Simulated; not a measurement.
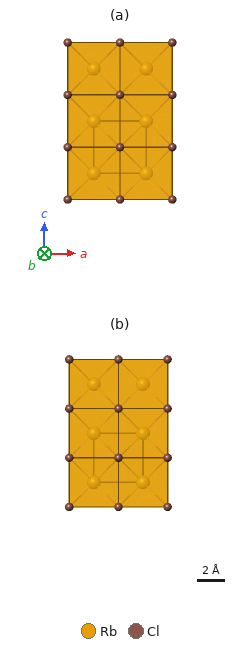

The structure of a crystal of RbCl (set up in Pm-3m) before (top) and after (bottom) a relaxation, at one scale.

A polyhedral model of the cell of the calculation, repeated 1 × 1 × 2 with one cell outlined, seen along the b axis.

Case: relaxed at 6 GPa.

Theory: DFT PBEsol, scalar-relativistic, plane waves, PAW.

The input:
```yaml
crystal:
  lattice:
    - [3.8870778819, 0.0, 0.0]
    - [0.0, 3.8870778819, 0.0]
    - [0.0, 0.0, 3.8870778819]
  atoms:
    - { symbol: Rb, position: [0.0, 0.0, 0.0] }
    - { symbol: Cl, position: [0.5, 0.5, 0.5] }
basis:
  ecutwfc: 420
kpoints:
  mp_grid: { grid: [6, 6, 6] }
hamiltonian:
  xc: pbesol
scf:
  occupations: { method: fixed }
output:
  forces: true
  stress: true
  eigenvalues: true
relax:
  adjacent_minimum: "off"
  f_tol: 0.001
  max_steps: 60
  cell: { stress_tol: 0.02, p_target: 6.0 }
```

> Summarise the run.

No atom moves by more than 0.005 Å relative to the cell. Cell: a = b = c 3.887 → 3.654 Å (−6.0 %). Volume −17.0 %. Near-neighbour distances that change, for instance: Rb1–Cl2 3.366 → 3.164 Å. The space group stays Pm-3m (No. 221). The energy rises by 0.154 eV per cell of the calculation in 3 accepted moves (4 points after the start). With the target pressure of 6 GPa, the enthalpy E + pV changes by −0.218 eV per cell of the calculation. All forces vanish by symmetry, so only the cell relaxes. The pressure goes from 0.00 to 6.00 GPa. The SCF was repeated once at an unchanged geometry on a basis and grid sized afresh for the cell, which shifted the energy by 0.1 meV per cell of the calculation at most. The run took roughly 2.4 core-seconds on a shared host.
